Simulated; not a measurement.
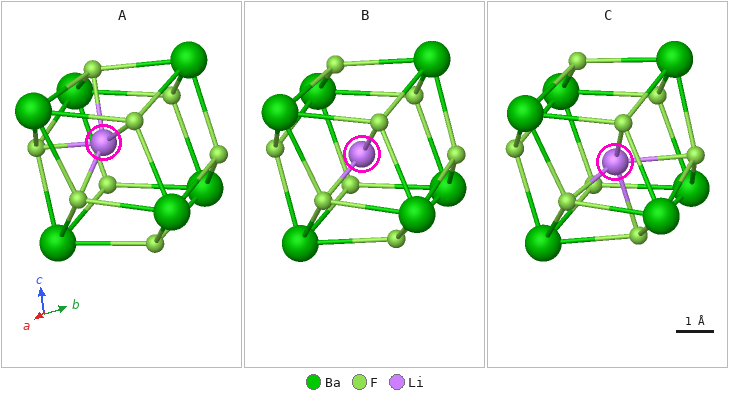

3 geometries from a converged minimum-energy path of a defect cell of composition Ba₈LiF₁₆ (cell charge +1) (25 atoms in the cell), shuffled. The picture is a ball-and-stick view of the atoms within 4.1 Å of the middle of the path, seen slightly off an axis. The moving atom is ringed, with any periodic copies. Bonds to atoms that aren't drawn are left out.

Theory: DFT PBE, scalar-relativistic, plane waves, PAW. Settings: plane-wave cutoff 420 eV; k-point mesh 2 × 2 × 2; Gaussian smearing 0.02 eV; 5 movable images; climbing image.

**One of them is the converged climbing image. Which?**

B. In order along the path, whose images run from 0 to 6: C (image 1, +0.020 eV), B (image 3, +0.065 eV), A (image 6, 0.000 eV). The Li atom travels furthest, 1.06 Å from end to end, along [0 −1 1], on a straight line. At the highest image its nearest neighbour (F) is 1.94 Å away, against 2.03 Å at the start.

Limits of the set-up: the cell is charged, on a uniform background, and energies carry no finite-size correction.

Time and hardware: the PBE path search behind this (25 atoms in its input) needed 4.5 min on 4 threads of Arm Neoverse V1, with a peak memory of 3.2 GiB. The command was `dft run input.yaml --threads 4 --pin off --max-ram 8192MiB --backend cpu --events-out ev --progress --plain --runs-dir out`. The host was shared, and the program was a development build.
